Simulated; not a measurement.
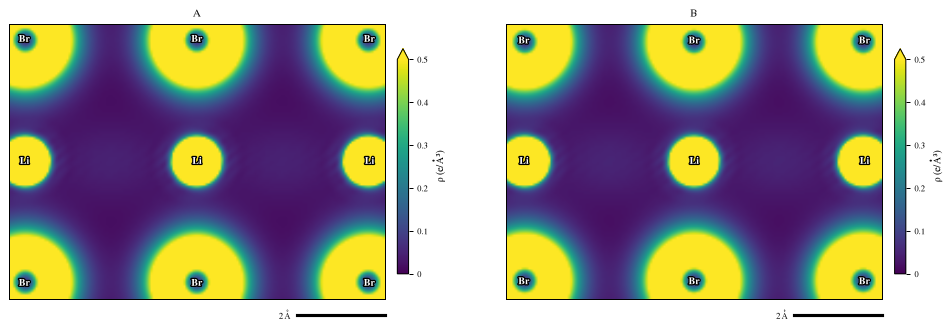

LiBr. The valence pseudo-density of two cells that differ in size, on the (101̄) plane of each (indices in the axes of the calculation cell), at one length scale and on one colour scale: A has 21.8 Å³ an atom and B 20.9.

Space group Fm-3m; started from the LiBr prototype.

Computed with DFT PBE, scalar-relativistic, plane waves, PAW.

The larger cell:

```
Li Br
1.0
     0.00000    2.79174    2.79174
     2.79174    0.00000    2.79174
     2.79174    2.79174    0.00000
Li Br
1 1
Direct
  0.00000 0.00000 0.00000
  0.50000 0.50000 0.50000
```

The smaller cell: a = 3.897 Å, b = 3.897 Å, c = 3.897 Å, α = 60.00°, β = 60.00°, γ = 60.00°.

What changes from the larger cell to the smaller?

Answer. From the larger cell to the smaller, the shortest Li–Br contact goes from 2.79 to 2.76 Å, and the density at its midpoint from 0.18 to 0.19 e/Å³; the pressure goes from −0.9 to 0.0 GPa; the Kohn–Sham gap goes from 4.7 eV to 4.9 eV.

Timing: of two timed runs behind this (PBE single point; inputs of 2 atoms), the shorter needed 0.88 s of wall time and the longer 6.1 s, on 2 threads of Arm Neoverse V2. The hosts were shared, so the times are rough. The program was a development build.
